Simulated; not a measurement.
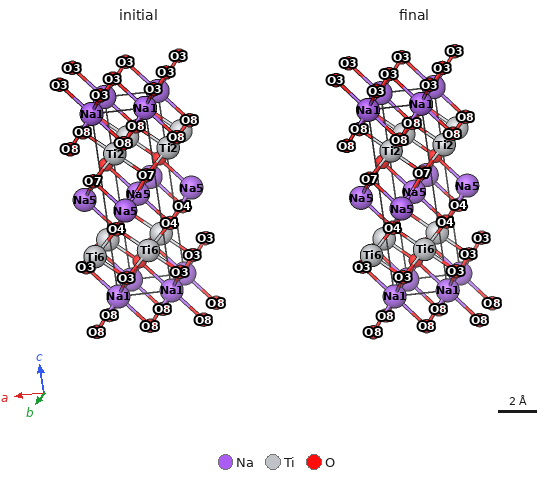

The structure of crystalline NaTiO2 (set up in R-3m) before (left) and after (right) a relaxation, at one scale.

The picture is a ball-and-stick view of the reduced cell, seen from a free direction. Lengths and directions refer to the drawn axes.

Case: antiferromagnetic, doubled cell, propagation vector (1/2, 1/2, 1/2).

Theory: DFT PBE, scalar-relativistic, plane waves, PAW.

Input file:
```yaml
crystal:
  lattice:
    - [1.50659145, -0.8698309793, 10.7980909796]
    - [-1.50659145, -0.8698309793, 10.7980909796]
    - [0.0, -3.4793239169, 10.7980909796]
  atoms:
    - { symbol: Na, position: [0.0, 0.0, 0.0] }
    - { symbol: Ti, position: [0.5, 0.5, 0.75], spin: 1.0 }
    - { symbol: O, position: [0.76380361, 0.76380361, 0.618098195] }
    - { symbol: O, position: [0.23619639, 0.23619639, 0.881901805] }
    - { symbol: Na, position: [0.0, 0.0, 0.5] }
    - { symbol: Ti, position: [0.5, 0.5, 0.25], spin: -1.0 }
    - { symbol: O, position: [0.76380361, 0.76380361, 0.118098195] }
    - { symbol: O, position: [0.23619639, 0.23619639, 0.381901805] }
basis:
  ecutwfc: 420
kpoints:
  mp_grid: { grid: [18, 18, 9] }
hamiltonian:
  xc: pbe
scf:
  occupations: { method: gaussian, width: 0.1 }
  lower_state_search: "off"
output:
  forces: true
  stress: true
  eigenvalues: true
  populations: true
magnetization:
  spin_polarized: true
relax:
  adjacent_minimum: "off"
  f_tol: 0.01
  max_steps: 60
  cell: { stress_tol: 0.05 }
```

Launched with:
```bash
dft run input.yaml --threads 1 --pin off --max-ram 2560MiB --backend cpu --events-out ev --progress --plain --runs-dir out
```

Describe what moved and what it gained.

Answer. The run was cut off at its time limit before it had confirmed the relaxation, so the last structure need not be the relaxed one. The atoms keep their places relative to the cell (all moves are under 0.005 Å). The drawn cell changes as follows: a = b 3.013 → 2.999 Å (−0.5 %), c 10.937 → 11.151 Å (+2.0 %), α 82.1° → 82.3°, β 82.1° → 82.3°; the volume changes by +1.0 %. Some distances before and after: Na1–Ti2 3.212 → 3.253 Å, Na1–O3 2.346 → 2.361 Å, Ti2–Ti2 3.013 → 2.999 Å, Na1–Na1 3.013 → 2.999 Å. The space group stays R-3m (No. 166). The energy falls by 3.4 meV per atom in 1 geometry step. The largest force component goes from 0.075 to 0.042 eV/Å. Pressure: 2.58 GPa at the start and 0.18 GPa at the end. The program noted that the starting moments weren't kept.

The PBE cell relaxation behind this (8 atoms in its input) was stopped at its time limit after 7.7 min of wall time on one thread of Arm Neoverse V1, with a peak memory of 1.8 GiB. The host was shared with other jobs. The program was a development build.
